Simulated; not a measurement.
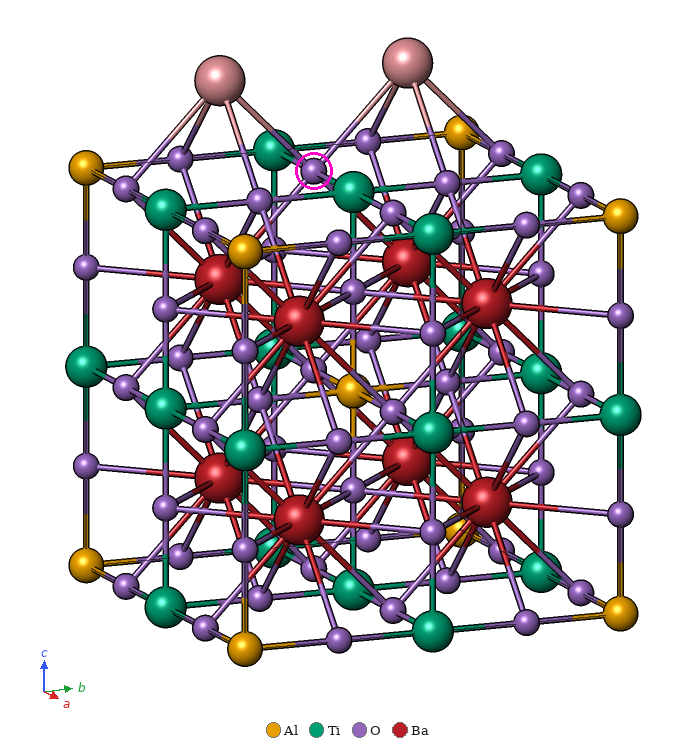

Shown here is a ball-and-stick view of the crystal, taken slightly off an axis. Thin lines show the drawn cell (a repeat of the simulation cell), with boundary atoms drawn in all their periodic places. The neighbours of the ringed atom that lie outside the box are added in fainter colours.

The box has a = 8.012 Å, b = 8.012 Å, c = 8.012 Å, α = 90.00°, β = 90.00°, γ = 90.00°.

A stick is drawn for Al–O up to 2.43 Å, Ba–O up to 3.57 Å, O–Ti up to 2.52 Å (cut-off distances).

The composition is Ba$_{4}$Ti$_{3}$AlO$_{12}$.

How many neighbours does Al have, and of what kind?

Answer. Six O in an octahedral arrangement at about 2.0 Å.

Look at the ringed atom: what is it and what does it bond to?

Answer. It is an oxygen atom, bonded to four Ba and two Ti in a distorted octahedral arrangement (about 2.8 Å to Ba, 2.0 Å to Ti).

What lies around Ba?

Answer. Each Ba has twelve O in a cuboctahedral arrangement at about 2.8 Å.

How far does the bonding extend?

Answer. The bonds build a three-dimensional framework.

The cell started as a structure as deposited in the Crystallography Open Database, repeated into a supercell with a point defect put in. The atoms were relaxed in a fixed cell with DFT, PBE, plane-wave PAW, scalar-relativistic.

Timing: the run behind this (20 atoms in its input) took 6.9 min of wall time on one thread of Arm Neoverse V1, with a peak memory of 0.81 GiB. The command was `dft run input.yaml --threads 1 --pin off --max-ram 3072MiB --backend cpu --events-out ev --progress --plain --runs-dir out`. The host was shared, and the program was a development build.
